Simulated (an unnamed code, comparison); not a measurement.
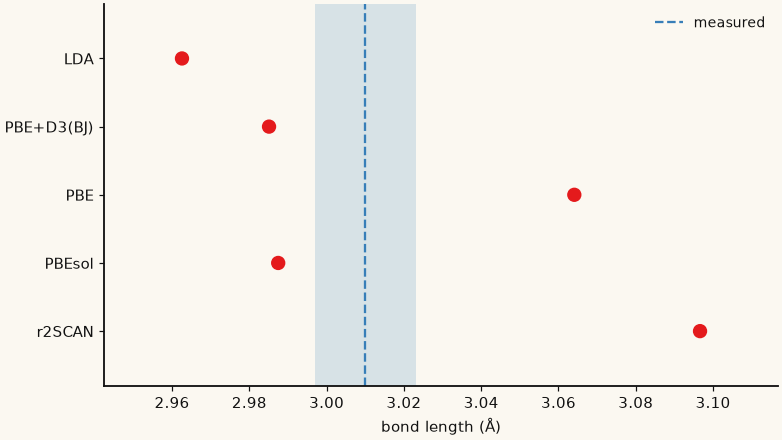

The figure shows the distance Te1(e)–Te3(e) (1 around Te1(e); 3.18 Å in the start structure) by several levels of theory beside the measured value for HfTe₃ (monoclinic ZrSe3-type), space group P2_1/m (No. 11). The band shows the stated uncertainty of the measurement.

How it was computed, with the unnamed code: density functional and related methods for the ideal system with static nuclei, beside a published experiment.

The measurement: powder XRD, Rietveld; single-phase polycrystalline, slow cooled.

Settings: LDA: 420 eV, k mesh 6×10×4, own relaxed cell; PBE+D3(BJ): 420 eV, k mesh 6×10×4, own relaxed cell; PBE: 420 eV, k mesh 6×10×4, own relaxed cell; PBEsol: 420 eV, k mesh 6×10×4, own relaxed cell; r2SCAN: 500 eV, k mesh 6×10×4, own relaxed cell.

> What is the measured value?

The measured value is 3.010 ± 0.013 Å.

> Which level comes nearest, and how far is each from the measurement?

About equally near: PBEsol; PBE+D3(BJ). From nearest to farthest: PBEsol 2.987 (−0.7 %); PBE+D3(BJ) 2.985 (−0.8 %); LDA 2.963 (−1.6 %); PBE 3.064 (+1.8 %); r2SCAN 3.097 (+2.9 %) (values in Å).

Keep in mind: about the measurement: powder Rietveld atomic positions, displacement factors constrained; temperature not stated; about the measurement and the calculation: same longer contact in the Te(2)–Te(3) chain, computed as Te1–Te3.

Notes kept with the whole set of runs made for this paper; some concern runs or levels that aren't shown here:
- The PBE+D3(BJ) cell is sensitive to the k mesh: b moves from 3.747 to 3.832 Å between the 4×6×2 mesh of the earlier, looser relaxation and the final 6×10×4 mesh; a still denser mesh was not tried.
- Cells, moduli and phonons were computed without spin-orbit coupling.

The computed values:

```csv
source,bond length (Å)
LDA,2.963
PBE+D3(BJ),2.985
PBE,3.064
PBEsol,2.987
r2SCAN,3.097
measured,3.010
```

Wall-clock times with 8 atoms in the input, where recorded: PBE+D3(BJ) single point, 7.2 s; PBE+D3(BJ) cell relaxation (2 runs), 88 s to 4 min each; PBEsol cell relaxation, 3.1 min; LDA cell relaxation, 3.2 min; r2SCAN cell relaxation, 5.5 min; PBE cell relaxation, 5.9 min. They ran on 4 threads of Intel Xeon Platinum 8488C (Sapphire Rapids). Launch command: `dft run input.yaml --threads 4 --pin off --max-ram 10240MiB --backend cpu --events-out ev --progress --plain --runs-dir out`. Each time covers all that its run computed. The hosts were shared, and the unnamed code was a development build.
